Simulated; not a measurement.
A structure file:

```xyz
12
Lattice="5.4079 0.0000 0.0000 0.0000 5.4079 0.0000 0.0000 0.0000 5.4625" Properties=species:S:1:pos:R:3 pbc="T T T"
F     4.0559    1.3520    1.3656
F     1.3520    4.0559    1.3656
F     1.3520    1.3520    4.0969
Ca    0.0000    0.0000    0.0000
F     1.3520    1.3520    1.3656
F     4.0559    4.0559    4.0969
Ca    2.7039    2.7039    0.0000
F     4.0559    4.0559    1.3656
Ca    2.7039    0.0000    2.7313
F     4.0559    1.3520    4.0969
Ca    0.0000    2.7039    2.7313
F     1.3520    4.0559    4.0969
```

Question: Summarise the structure in words.

Answer: The solid is CaF$_{2}$. Strictly the space group is I4/mmm (No. 139, within 0.01 Å). It is a distorted form of a face-centred cubic structure, space group Fm-3m (No. 225) within 0.25 Å: fluorite (CaF₂ type). It has 12 atoms to the cell (4 Ca, 8 F). The polyhedra are CaF8 cubes; they share edges. Around each F lie four Ca in a tetrahedral arrangement at 2.35 Å. Ca bonds to eight F in a cubic arrangement at 2.35 Å. The bonds build a three-dimensional framework.

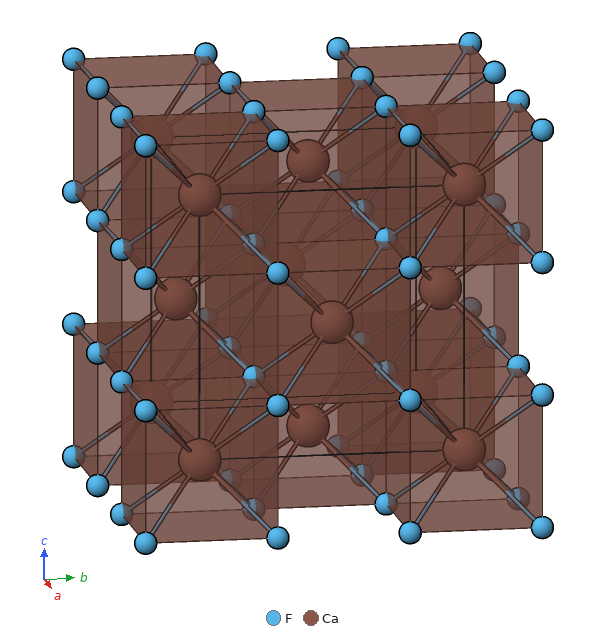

The image is a polyhedral drawing of a crystal, viewed slightly off an axis. The parallelepiped is the drawn cell (a repeat of the simulation cell). A few atoms beyond the faces are included.

Its origin is a structure as deposited in the Crystallography Open Database. The cell was then strained or its atoms displaced on purpose. The program was used for an electronic-structure calculation on it.

Cost: the run behind this (3 atoms in its input) took 8 s (wall time) on one thread of Intel Xeon 6975P-C (Granite Rapids), with a peak memory of 0.39 GiB. Command: `dft run input.yaml --threads 1 --pin off --max-ram 4096MiB --backend cpu --events-out ev --progress --plain --runs-dir out`. The host was shared, so the time is rough. The program was a development build.
